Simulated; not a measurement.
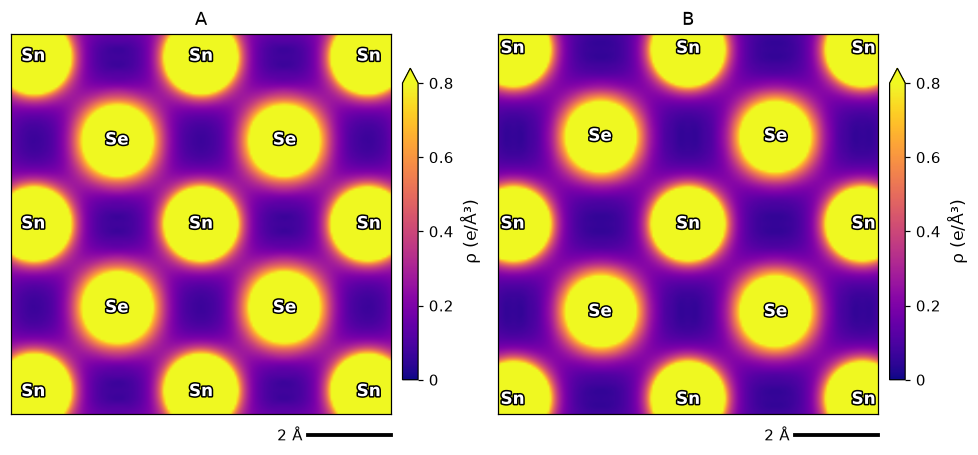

SnSe. The valence pseudo-density of two cells that differ in size and shape, on the (001) plane of each (indices in the axes of the calculation cell), at one length scale and on one colour scale; one has 46.7 and the other 49.6 Å³ an atom.

Space group P4/nmm; a cell that goes back to a database of computed crystals (as listed there, or changed since), not necessarily the ambient phase.

Theory: DFT LDA, scalar-relativistic, plane waves, PAW.

Core electrons are frozen (PAW), and the valence fields are smoothed inside the atomic spheres.

The larger cell:

```xyz
4
Lattice="4.2527 0.0000 0.0000 0.0000 4.2527 0.0000 0.0000 0.0000 10.9796" Properties=species:S:1:pos:R:3 pbc="T T T"
Sn    2.1264    0.0000    4.1521
Sn    0.0000    2.1264    6.8276
Se    2.1264    0.0000    6.8269
Se    0.0000    2.1264    4.1527
```

The smaller cell: a = 4.064 Å, b = 4.064 Å, c = 11.309 Å, α = 90.00°, β = 90.00°, γ = 90.00°.

> Which panel shows the smaller cell, and what does the compression change?

Panel A is the smaller cell, by 6 % in volume. From the larger cell to the smaller, one Sn–Se contact goes from 3.01 to 2.87 Å, and the density at its midpoint from 0.22 to 0.28 e/Å³; the pressure goes from −0.9 to 1.5 GPa; the Kohn–Sham gap goes from 1.5 eV to 1.1 eV.

Timing: of two timed runs behind this (LDA single point; inputs of 4 atoms), the shorter took 8.1 s of wall time and the longer 8.5 s, on 2 threads of Intel Xeon at 2.7 GHz. Launch command: `dft run input.yaml --threads 2 --pin off --max-ram 5120MiB --backend cpu --events-out ev --progress --plain --runs-dir out`. The hosts were shared, and the program was a development build.
